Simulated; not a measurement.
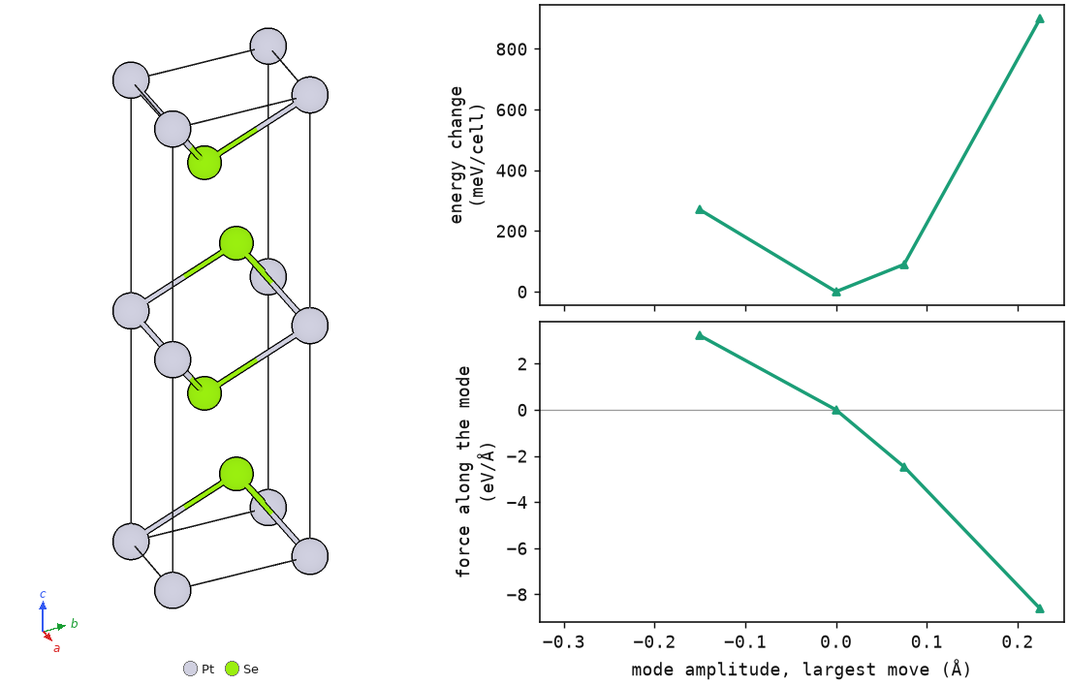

The figure shows the energy change and force along the mode against mode amplitude for PtSe₂, space group P-3m1 (No. 164). The cell is drawn beside the plot.

Starting cell:
```xyz
6
Lattice="3.7717 0.0000 0.0000 -1.8859 3.2664 0.0000 0.0000 0.0000 9.6437" Properties=species:S:1:pos:R:3 pbc="T T T"
Pt    0.0000    0.0000    0.0000
Pt    0.0000    0.0000    4.8218
Se    0.0000    2.1776    1.2804
Se    0.0000    2.1776    6.1022
Se    1.8859    1.0888    3.5414
Se    1.8859    1.0888    8.3632
```

Displacement pattern for amplitude 1 (x, y, z for each atom, in the order of the cell):
```json
{"atom": "Pt1", "x": "0.00", "y": "0.00", "z": "0.00"}
{"atom": "Pt2", "x": "0.00", "y": "0.00", "z": "0.00"}
{"atom": "Se3", "x": "0.00", "y": "-1.00", "z": "0.00"}
{"atom": "Se4", "x": "0.00", "y": "-1.00", "z": "0.00"}
{"atom": "Se5", "x": "0.00", "y": "1.00", "z": "0.00"}
{"atom": "Se6", "x": "0.00", "y": "1.00", "z": "0.00"}
```

How it was computed, with an electronic-structure code: a normal mode of the cell frozen into a crystal at growing amplitude, by plane-wave density functional theory with PAW datasets, free energies less that of the undisturbed cell; scalar-relativistic. Level: PBE with D3(BJ), no spin polarisation.

- wave cutoff: 420 eV
- k mesh: 12×12×6
- occupations: Gaussian
- smearing width: 0.15 eV
- k shift: (0, 0, 0) (mesh steps)
- start: relaxed

The point at mode amplitude −0.300 Å is left out of the plot. What does the calculation give there?

```json
{"mode amplitude, largest move (Å)": "-0.300", "energy change (meV/cell)": "914.0", "force along the mode (eV/Å)": "5.3"}
```

Time and hardware: 5 of the runs behind this (PBE+D3(BJ) single point; inputs of 6 atoms) took 28 to 83 s of wall time each (median 56 s), on 2 threads of Intel Xeon Platinum 8259CL (Skylake/Cascade Lake). Launch command: `dft run input.yaml --threads 2 --pin off --max-ram 5120MiB --backend cpu --events-out ev --progress --plain --runs-dir out`. The hosts were shared, so the times are rough. The program was a development build.
